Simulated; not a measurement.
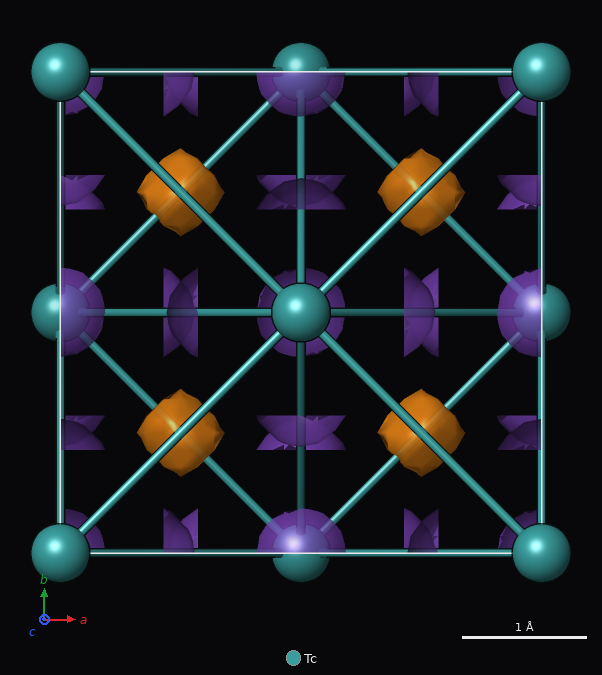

The picture shows: Tc. Bonding charge density, ρ(crystal) − Σ ρ(neutral atoms): orange surfaces at +0.04 and purple ones at −0.04 e/Å³, in the conventional cell seen along the c axis (the regions close to the nuclei are left out). Cores are masked to 0.9 Å (Tc).

Space group Fm-3m; the calculation finds a residual pressure of about −6 GPa at this fixed cell.

The calculation used DFT PBE, scalar-relativistic, plane waves, PAW.

The plotted fields are those of the smooth pseudo-waves, so they aren't physical inside the PAW spheres.

Input file:

```
crystal:
  lattice:
    - [0.0, 1.95, 1.95]
    - [1.95, 0.0, 1.95]
    - [1.95, 1.95, 0.0]
  atoms:
    - { symbol: Tc, position: [0.0, 0.0, 0.0] }
basis:
  ecutwfc: 600
  fft_grid_basis: typed
kpoints:
  mp_grid: { grid: [14, 14, 14] }
hamiltonian:
  xc: pbe
  pseudopotentials: { kind: paw }
scf:
  occupations: { method: gaussian, width: 0.05 }
output:
  forces: true
  stress: true
  eigenvalues: true
  bader: true
  write_density: true
  volumetric_format: npy
  elf: true
```

Launched as:

```sh
dft run input.yaml --threads 1 --pin off --max-ram 2560MiB --backend cpu --events-out ev --progress --plain --runs-dir out
```

The picture shows the conventional cell (a = 3.90 Å, b = 3.90 Å, c = 3.90 Å, α = 90.00°, β = 90.00°, γ = 90.00°).

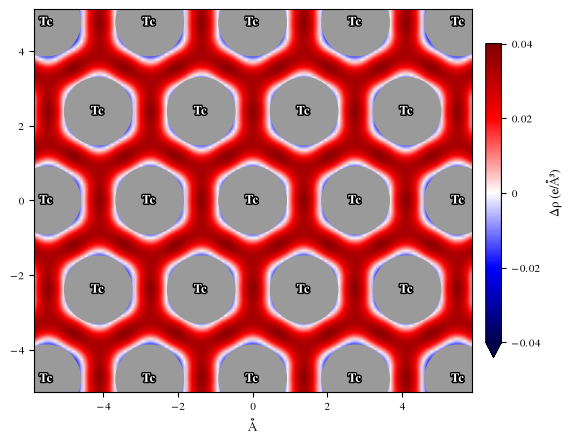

The same field as a map on the (111) plane of the conventional cell, with grey discs over the atomic cores.

Read the map: where is density gained and where lost?

Answer. Tc–Tc (2.76 Å): Δρ is +0.04 e/Å³ at the midpoint.
- Over the whole cell, outside the masked cores, the largest gain, 0.04 e/Å³, lies 1.7 Å from a technetium nucleus, and the largest loss lies at the edge of the masked core of Tc.
- In all about 0.19 e an atom is rearranged against the free atoms.

Cost of the run: 4.5 s on 1 thread of Arm Neoverse V1, with other jobs on the host, peak memory 0.29 GiB.
